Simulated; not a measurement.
Consider GaP.

```xyz
8
Lattice="5.5051 0.0000 0.0000 0.0000 0.0000 -5.5051 0.0000 5.5051 0.0000" Properties=species:S:1:pos:R:3 pbc="T T T"
Ga    2.7526    0.0000   -2.7526
Ga    0.0000    2.7526   -2.7526
Ga    0.0000    0.0000    0.0000
Ga    2.7526    2.7526    0.0000
P     1.3763    1.3763   -4.1288
P     4.1288    4.1288   -4.1288
P     4.1288    1.3763   -1.3763
P     1.3763    4.1288   -1.3763
```

Space group F-43m; a cell that goes back to a database of computed crystals (as listed there, or changed since), not necessarily the ambient phase.

Level of theory: DFT PBE, scalar-relativistic, plane waves, PAW.

### Predict the valence pseudo-density and electron localisation function between the atoms.

Ga–P (2.38 Å): ρ is about 0.53 e/Å³ halfway; the ELF peaks at about 0.90 in the valence shell of P, 0.9 Å from its nucleus, and is about 0.75 at the midpoint.

### Does the calculation give a band gap?

It is gapped, with a Kohn–Sham gap of 1.6 eV at the computed k-points, an upper bound to the gap of this method.

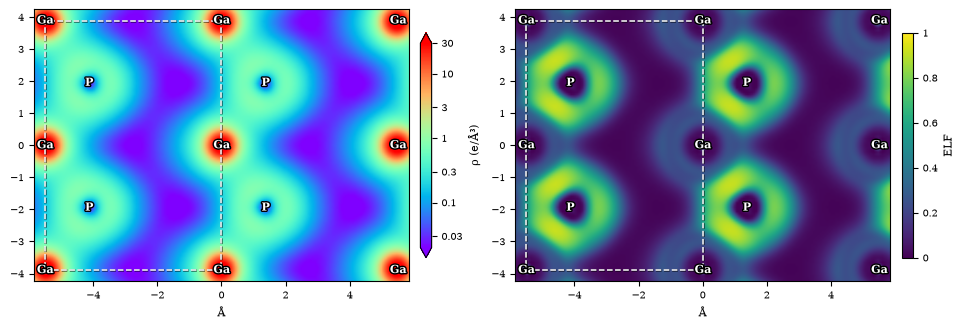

Computed valence pseudo-density and electron localisation function on the (101) plane of the conventional cell, in this order. 

In a PAW calculation such maps are meaningful between the atoms, not at the nuclei.

Cost: the PBE cell relaxation behind this (2 atoms in its input) needed 1.6 s of wall time on 8 threads of Arm Neoverse V1, with a peak memory of 0.37 GiB. Launch command: `dft run input.yaml --threads 8 --pin off --max-ram 16384MiB --backend cpu --events-out ev --progress --plain --runs-dir out`. The host was shared, so the time is rough. The program was a development build.
